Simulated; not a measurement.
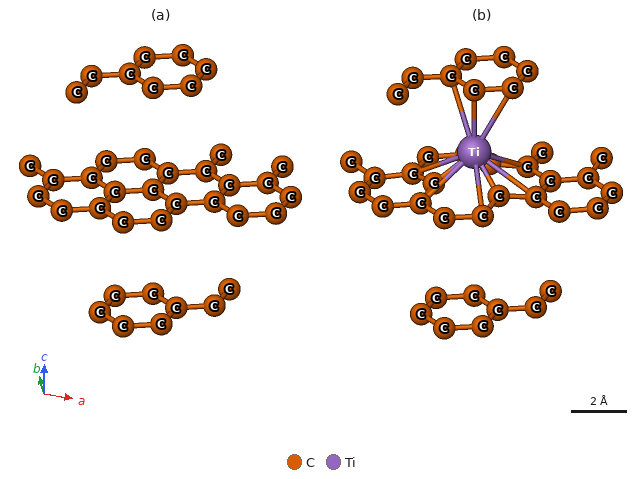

Left: perfect C. Right: the same region with one point defect, after relaxing the atoms in a supercell of 28 sites. The picture is a ball-and-stick view of the atoms within 5.3 Å of one point, in a slice 5.0 Å thick across the line of sight, seen from a free direction.

Theory: DFT PBE, scalar-relativistic, plane waves, PAW. (plane-wave cutoff 420 eV; k-point mesh 5 × 5 × 5; occupations gaussian; smearing width 0.1 eV; no spin polarisation) The cell is small and the k-mesh coarse, so the numbers are rough. The axes drawn are those of the host's conventional cell.

### Which defect is it?

A carbon atom is replaced by titanium.

The charge state of the cell is 0.

### How does the lattice respond?

In the host the C atom has 3 C at 1.42 Å; the Ti atom ends with 3 C at 1.94 Å. Of the host's atoms, a carbon atom moves furthest from its site, by 0.36 Å. The Ti atom itself moves about 1.58 Å from where it was put, the exact value depending on how a shift of the host is counted. Relaxing the atoms from the host's sites lowers the energy by 18.21 eV. At a tolerance of 0.02 Å the relaxed supercell has space group R3.

Limits of the set-up: without a dispersion correction the spacing of layers or molecules that only dispersion holds together is unreliable.

Wall times with 28 atoms in the input, where recorded: PBE single point, 13 s on 4 threads of Intel Xeon Platinum 8488C (Sapphire Rapids); PBE relaxation, 3.9 min on 4 threads of Intel Xeon Platinum 8259CL (Skylake/Cascade Lake). This isn't a like-for-like benchmark. The machines were shared, and the program was a development build.
